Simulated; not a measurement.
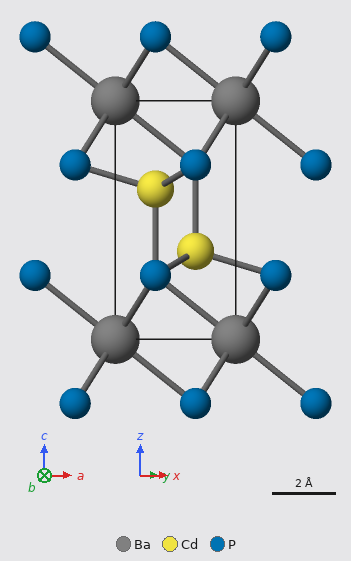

A crystal of BaCd$_{2}$P$_{2}$ (P-3m1): the ratio of the cell's length along z to its lengths across, counted as 1 for the reference, is changed at fixed volume (a c/a path), with the atoms kept at their fractional coordinates. x, y and z are the Cartesian axes of the input. The picture shows the reference cell. A ball-and-stick model of the cell of the calculation, repeated 1 × 2 × 1 with one cell outlined, seen along the b axis.

All numbers below come from DFT PBEsol, scalar-relativistic, plane waves, PAW. (plane-wave cutoff 420 eV; k-point mesh 9 × 9 × 4; occupations gaussian; smearing width 0.05 eV; no spin polarisation). Energies (free energies at the smearing named) are counted from the cell as listed in its source, which wasn't relaxed.

```
CELL_PARAMETERS angstrom
4.43720 0.00000 0.00000
-2.21860 3.84273 0.00000
0.00000 0.00000 7.61485
ATOMIC_POSITIONS crystal
Ba 0.00000 0.00000 0.00000
Cd 0.66667 0.33333 0.36969
Cd 0.33333 0.66667 0.63031
P 0.66667 0.33333 0.73157
P 0.33333 0.66667 0.26843
```

**Give the energy at each point (the relative ratio: 0.85, 0.92, 0.96, 1.00, 1.05, 1.10, 1.20).**

```
axial ratio over its reference value  E − E(ref) (meV/atom)
                                0.85                  101.8
                                0.92                   26.6
                                0.96                    6.3
                                1.00                    0.0
                                1.05                    9.2
                                1.10                   34.9
                                1.20                  126.9
```

The lowest computed point lies at the relative ratio 1.00 (0.0 meV/atom). The unrelaxed reference is under a pressure of −2.6 GPa. The distortion keeps the space group P-3m1. At the relative ratio 1.20 the cell of the drawing goes a 4.437 → 4.176 Å, b 4.437 → 4.176 Å, c 7.615 → 8.599 Å. The band gap on the mesh, 0.65 eV in the reference, closes at 1.20.

The computed profile:

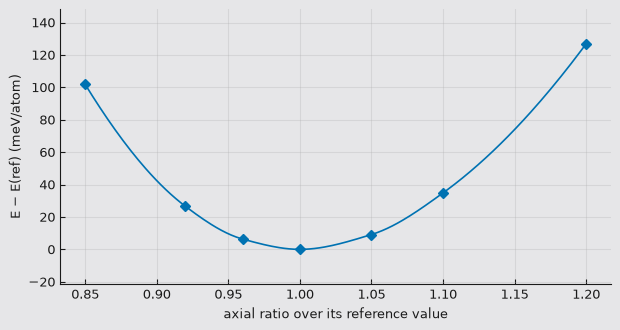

Cost: 7 of the runs behind this (PBEsol single point; inputs of 5 atoms) took 10 to 12 s of wall time each (median 11 s), on one thread (processor not recorded). The program was a development build.
